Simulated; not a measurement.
# Energy of Mo$_{4}$Si$_{8}$S along a shift of atoms along one path

System: Mo$_{4}$Si$_{8}$S (slab, 13 atoms in the cell).
Method: DFT PBEsol, scalar-relativistic, plane waves, PAW, no spin polarisation.

The 5 runs differ only in the geometry, by a shift of atoms along one path in a fixed cell. The shift s is measured from run 3: S13 moves along the Cartesian direction (0.00, 0.00, 1.00). The structure derives from an entry of the Crystallography Open Database.

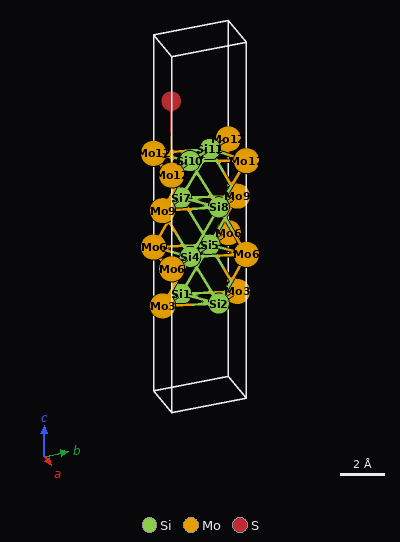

Figure 1. The structure of run 3 (ball-and-stick view of the cell of the calculation, with the vacuum cut short, seen slightly off an axis; atoms are numbered from 1 in the order of the input).

**Input of run 3**
```yaml
crystal:
  lattice:
    - [4.5114405025, 0.0, 0.0]
    - [-2.2557202513, 3.9106920066, 0.0]
    - [0.0, 0.0, 25.7671607538]
  atoms:
    - { symbol: Si, position: [0.1649403354, 0.3298806707, 0.3298772449] }
    - { symbol: Si, position: [0.8350596647, 0.6701193293, 0.3298772449] }
    - { symbol: Mo, position: [0.5, 0.0, 0.3298772449] }
    - { symbol: Si, position: [0.6649403354, 0.3298806707, 0.4174196899] }
    - { symbol: Si, position: [0.3350596646, 0.6701193293, 0.4174196899] }
    - { symbol: Mo, position: [0.0, 0.0, 0.4174196899] }
    - { symbol: Si, position: [0.1647593387, 0.3295186774, 0.5058003936] }
    - { symbol: Si, position: [0.8352406613, 0.6704813226, 0.5058003936] }
    - { symbol: Mo, position: [0.5, 0.0, 0.5039821501] }
    - { symbol: Si, position: [0.6626284186, 0.3252568372, 0.5924683901] }
    - { symbol: Si, position: [0.3373715814, 0.6747431628, 0.5924683901] }
    - { symbol: Mo, position: [0.0, 0.0, 0.5887365158] }
    - { symbol: S, position: [0.6626284186, 1.0752568372, 0.7086633289] }
basis:
  ecutwfc: 420
kpoints:
  mp_grid: { grid: [9, 9, 1] }
hamiltonian:
  xc: pbesol
scf:
  occupations: { method: gaussian, width: 0.1 }
output:
  forces: true
  stress: true
  eigenvalues: true
  write_density: true
  write_potential: true
  elf: true
  volumetric_format: npy
efield:
  axis: 3
  dipole_correction: true
  ramp_width: 0.04
```

Command:
```bash
dft run input.yaml --threads 2 --pin off --max-ram 5120MiB --backend cpu --events-out ev --progress --plain --runs-dir out
```

Run 2 differs from it as follows:
```diff
-    - { symbol: S, position: [0.6626284186, 1.0752568372, 0.7086633289] }
+    - { symbol: S, position: [0.6626284186, 1.0752568372, 0.6892587851] }
```

**Results, with one run withheld**

| run | shift s of S13 (Å) | free energy per atom, from the lowest run given (meV) | force along the path (eV/Å) |
| --- | --- | --- | --- |
| 1 | −0.9000 | 0.00 | −3.067 |
| 2 | −0.5000 | ? | ? |
| 3 | 0.0000 | 235.14 | −2.431 |
| 4 | 0.8000 | 326.14 | −0.851 |
| 5 | 1.8000 | 361.72 | −0.202 |

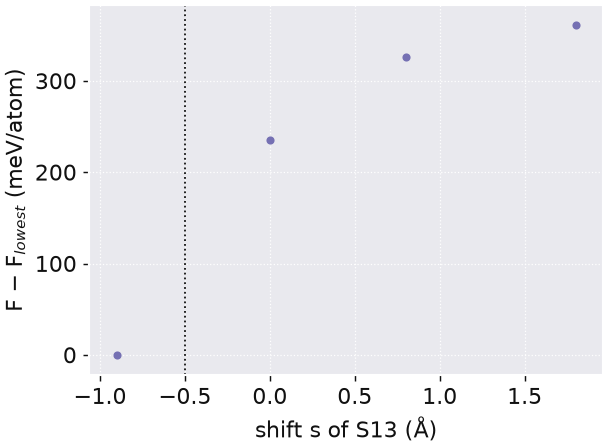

Figure 2. Free energy per atom of the runs given; the dotted line marks run 2.

What should run 2 give?

A quadratic polynomial in the coordinate, fitted to the 4 runs given, misses them by at most 10.01 meV per atom. With x = s − 0.4250, it reads F = 294.03 + 135.01 x − 63.795 x² (meV per atom). At run 2 it gives 114.56 meV per atom, and the run itself gives 111.70. The slope of the fit gives a force −dF/ds of −3.289 eV/Å along the path (summed over the atoms that move), and the printed forces give −3.767 eV/Å. The fit has no minimum inside this range.

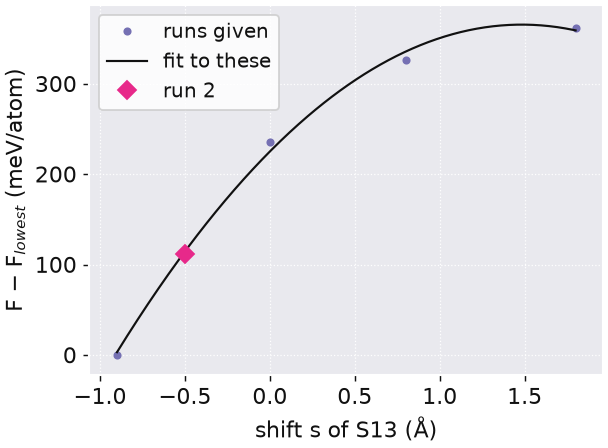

Figure 3. The fit and the withheld run.

**Output, shortened to warnings, some set-up lines, iterations and results (run 2)**
```
WARN: The output density's exchange-correlation potential varies sharply where the density is thin. Do not read a vacuum level from v_tot or v_xc, or from such a field of the output density. On a cell that repeats whose density bears no net charge and no dipole along the vacuum's axis use v_es (v_loc + v_h of the components); under efield.dipole_correction with no amplitude use v_es + v_field, …
Basis set: ecut = 420 eV, 8881 PW (Γ), exchange–correlation on 64×64×360 points (8 copies of the dense FFT grid, shifted against one another)
Symmetry: 1 space group operations
k-points: 41 of 81 (time reversal used)
Initial density: superposition of atomic densities (neutral atoms: chi_scale 0, normalization atom), corrected by the library's trained network
[...]
SCF iter   1: F=—  HF=-25448.292103 eV  |F-HF|=—  |Δ(HF+E_count)|=         —  Δρ=8.37e-3  dr2=2.61e0  ethr=1.77e-3  p=-0.195 e·Å  D=-7.75e-2 V/Å  ΔV_dip=2.00 eV  …
SCF iter   2: F=—  HF=-25448.171057 eV  |F-HF|=—  |Δ(HF+E_count)|=   1.21e-1  Δρ=4.38e-3  dr2=4.01e-1  ethr=1.77e-3  p=-0.176 e·Å  D=-7.02e-2 V/Å  ΔV_dip=1.81 eV  …
SCF iter   3: F=—  HF=-25448.132539 eV  |F-HF|=—  |Δ(HF+E_count)|=   3.85e-2  Δρ=1.66e-3  dr2=8.05e-2  ethr=4.27e-4  p=-0.184 e·Å  D=-7.32e-2 V/Å  ΔV_dip=1.89 eV  …
SCF iter   4: F=—  HF=-25448.128367 eV  |F-HF|=—  |Δ(HF+E_count)|=   4.17e-3  Δρ=7.77e-4  dr2=1.54e-2  ethr=8.56e-5  p=-0.184 e·Å  D=-7.33e-2 V/Å  ΔV_dip=1.89 eV  …
SCF iter   5: F=—  HF=-25448.127868 eV  |F-HF|=—  |Δ(HF+E_count)|=   4.99e-4  Δρ=2.91e-4  dr2=1.11e-3  ethr=1.64e-5  p=-0.185 e·Å  D=-7.38e-2 V/Å  ΔV_dip=1.90 eV  …
SCF iter   6: F=—  HF=-25448.127854 eV  |F-HF|=—  |Δ(HF+E_count)|=   1.46e-5  Δρ=1.10e-4  dr2=1.85e-4  ethr=1.19e-6  p=-0.186 e·Å  D=-7.42e-2 V/Å  ΔV_dip=1.91 eV  …
SCF iter   7: F=—  HF=-25448.127862 eV  |F-HF|=—  |Δ(HF+E_count)|=   8.21e-6  Δρ=4.72e-5  dr2=2.98e-5  ethr=1.97e-7  p=-0.187 e·Å  D=-7.44e-2 V/Å  ΔV_dip=1.92 eV  …
SCF iter   8: F=—  HF=-25448.128132 eV  |F-HF|=—  |Δ(HF+E_count)|=   2.70e-4  Δρ=1.46e-5  dr2=4.75e-6  ethr=3.17e-8  p=-0.187 e·Å  D=-7.45e-2 V/Å  ΔV_dip=1.92 eV  …
SCF iter   9: F=—  HF=-25448.128132 eV  |F-HF|=—  |Δ(HF+E_count)|=   3.43e-7  Δρ=5.55e-6  dr2=3.54e-7  ethr=5.05e-9  p=-0.187 e·Å  D=-7.46e-2 V/Å  ΔV_dip=1.92 eV  …
SCF iter  10: F=-25448.128132 eV  HF=-25448.128132 eV  |F-HF|=6.43e-8  |Δ(HF+E_count)|=   1.30e-7  Δρ=1.85e-6  dr2=1.96e-8  ethr=1.06e-10  p=-0.187 e·Å  D=-7.46e-2 V/Å  …
SCF 1 converged in 10 iterations: F = -25448.128132 eV  dr2 = 1.96e-8
WARN: The output density's exchange-correlation potential varies sharply where the density is thin. Do not read a vacuum level from v_tot or v_xc, or from such a field of the output density. On a cell that repeats whose density bears no net charge and no dipole along the vacuum's axis use v_es …
SCF converged after 10 iterations
Free energy (F): -25448.128132 eV
Harris-Foulkes:  -25448.128132 eV  (|F-HF|=6.43e-8)
Internal energy: -25448.091575 eV  (E = F + TS)
E sigma→0 (E₀):  -25448.109854 eV
Entropy (-TS):   -0.036557 eV (-2.812 meV/atom)
Fermi energy:    2.716200 eV
Dipole field:    D = -0.074619 V/Å  (p = -0.187465 e·Å, saw-weighted, corrected)
Work function:   Φ+ = 6.0400 eV   Φ− = 4.1173 eV
[...]
```

Warnings of the run: the exchange-correlation potential is rough where the density is thin.

Cost: 5 timed runs behind this (PBEsol single point; inputs of 13 atoms) took 36 to 68 s of wall time each (median 38 s), on 2 threads of AMD EPYC 9R45 (Zen 5). The hosts were shared, and the program was a development build.
